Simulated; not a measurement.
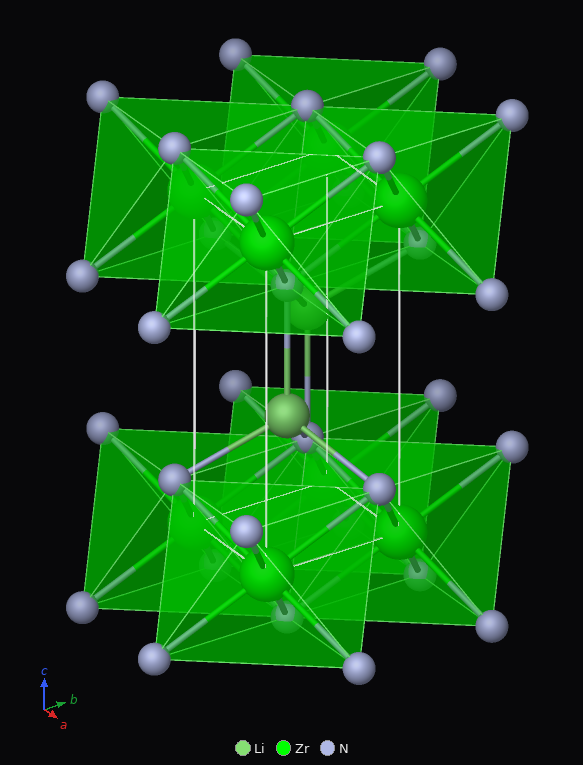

The figure gives a polyhedral picture of the atoms, viewed slightly off an axis. The conventional unit cell is drawn as a box. Some neighbours outside the box are added.

Li2ZrN2, CaAl₂Si₂ type, space group P-3m1 (No. 164), a = 3.279 Å, b = 3.279 Å, c = 5.428 Å, α = 90.00°, β = 90.00°, γ = 120.00°. The structure was taken from a structure listed in the Materials Project. Earlier steps of the study, as a rule a relaxation of our own, may have changed the cell and positions, so they can lie some per cent off the listed ones. It went into a calculation with the program.

This one geometry was computed with an electronic-structure code (DFT, plane waves, PAW) at six levels of theory: PBE with spin-orbit coupling, PBE, dielectric-dependent PBE0 (fraction 1/eps_inf of PBE), HSE06, LC-wPBE and PBE0. It was relaxed beforehand with r2SCAN.

**Which level gives the highest pressure at this volume, and what does that say about its equilibrium volume?**

Highest: PBE with spin-orbit coupling (1.6 GPa) and PBE (1.6 GPa), which points to the largest equilibrium volume. Lowest, with the smallest volume: LC-wPBE (-3.7 GPa). Levels within 0.5 GPa of each other can't be told apart.

**How does the band gap change with the level of theory?**

PBE with spin-orbit coupling: a gap of 1.73 eV, indirect; PBE: a gap of 1.74 eV, indirect; dielectric-dependent PBE0 (fraction 1/eps_inf of PBE): a gap of 2.64 eV, indirect; HSE06: a gap of 2.77 eV, indirect; PBE0: a gap of 3.48 eV, indirect; LC-wPBE: a gap of 7.70 eV, indirect.

**Collect the results in a table.**

| level | cutoff (eV) | k-mesh of the run's cell | gap (eV) | pressure (GPa) |
| --- | --- | --- | --- | --- |
| PBE with spin-orbit coupling | 420 | 12×12×6 | 1.73 | 1.6 |
| PBE | 420 | 12×12×6 | 1.74 | 1.6 |
| dielectric-dependent PBE0 (fraction 1/eps_inf of PBE) | 420 | 6×6×4 | 2.64 | -0.4 |
| HSE06 | 420 | 6×6×4 | 2.77 | -2.2 |
| LC-wPBE | 420 | 6×6×4 | 7.70 | -3.7 |
| PBE0 | 420 | 6×6×4 | 3.48 | -2.1 |

Gaps are taken on the k-mesh or band path of each run.

Run times: 6 timed runs behind this (inputs of 5 atoms) took 0.82 to 32 s of wall time each (median 17 s), on 4 threads of AMD EPYC 9R45 (Zen 5). Among them: PBE band structure, 0.82 s; LC-wPBE single point, 13 s; PBE0 single point, 21 s; HSE06 single point, 21 s. Launch command: `dft run input.yaml --threads 4 --pin off --max-ram 5529MiB --backend cpu --events-out ev --progress --plain --runs-dir out`. The times give a sense of scale, and aren't a controlled comparison. The hosts were shared, so the times are rough. The program was a development build.
